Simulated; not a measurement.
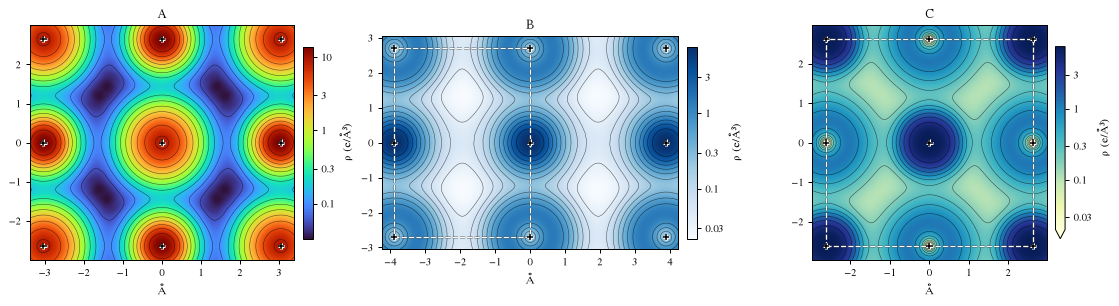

The valence charge density (pseudo) of 3 systems, each on a plane through atoms (crosses mark nuclei in the plane).

These are results of DFT, LDA, PAW with the program's default frozen-core files, scalar-relativistic, not measurements.

System 1: BaO, the (100) plane of the conventional cell. Space group I4/mmm; changed on purpose from its base cell (zz strain of -2 %, PAW files).

```cif
data_structure
_symmetry_space_group_name_H-M 'P 1'
_symmetry_Int_Tables_number 1
_cell_length_a 3.8891
_cell_length_b 3.8891
_cell_length_c 5.3900
_cell_angle_alpha 90.000
_cell_angle_beta 90.000
_cell_angle_gamma 90.000
_cell_volume 81.52
loop_
_atom_site_label
_atom_site_type_symbol
_atom_site_fract_x
_atom_site_fract_y
_atom_site_fract_z
_atom_site_occupancy
Ba1 Ba 0.00000 0.00000 0.00000 1
Ba2 Ba 0.50000 0.50000 0.50000 1
O1 O 0.50000 0.50000 0.00000 1
O2 O 0.00000 0.00000 0.50000 1
```

System 2: TlF, the (110) plane of the conventional cell. Space group I4/mmm.

System 3: ScS, the (001) plane of the conventional cell. Space group Fm-3m; computed pressure about −8 GPa in this cell; computed without spin polarisation.

```yaml
crystal:
  lattice:
    - [5.23398, 0.00000, 0.00000]
    - [0.00000, 5.23398, 0.00000]
    - [0.00000, 0.00000, 5.23398]
  atoms:
    - { symbol: Sc, position: [0.50000, 0.00000, 0.00000] }
    - { symbol: Sc, position: [0.00000, 0.50000, 0.00000] }
    - { symbol: Sc, position: [0.00000, 0.00000, 0.50000] }
    - { symbol: Sc, position: [0.50000, 0.50000, 0.50000] }
    - { symbol: S, position: [0.00000, 0.00000, 0.00000] }
    - { symbol: S, position: [0.50000, 0.50000, 0.00000] }
    - { symbol: S, position: [0.50000, 0.00000, 0.50000] }
    - { symbol: S, position: [0.00000, 0.50000, 0.50000] }
```

> Which map belongs to which system?

Panel A is system 2, TlF: the plane holds Tl and F. Tl–F (2.65 Å): ρ is about 0.22 e/Å³ halfway. Panel B is system 1, BaO: the plane holds Ba and O. Ba–O (2.69 Å): ρ is about 0.27 e/Å³ halfway. Panel C is system 3, ScS: the plane holds Sc and S. Sc–S (2.62 Å): ρ is about 0.29 e/Å³ halfway.

Timing: 3 timed runs behind this (inputs of 2 atoms) needed 3 to 6.5 s of wall time each, on one thread of Arm Neoverse V2. Launch command: `dft run input.yaml --threads 1 --pin off --max-ram 3072MiB --backend cpu --events-out ev --progress --plain --runs-dir out`. The hosts were shared, so the times are rough. The program was a development build.
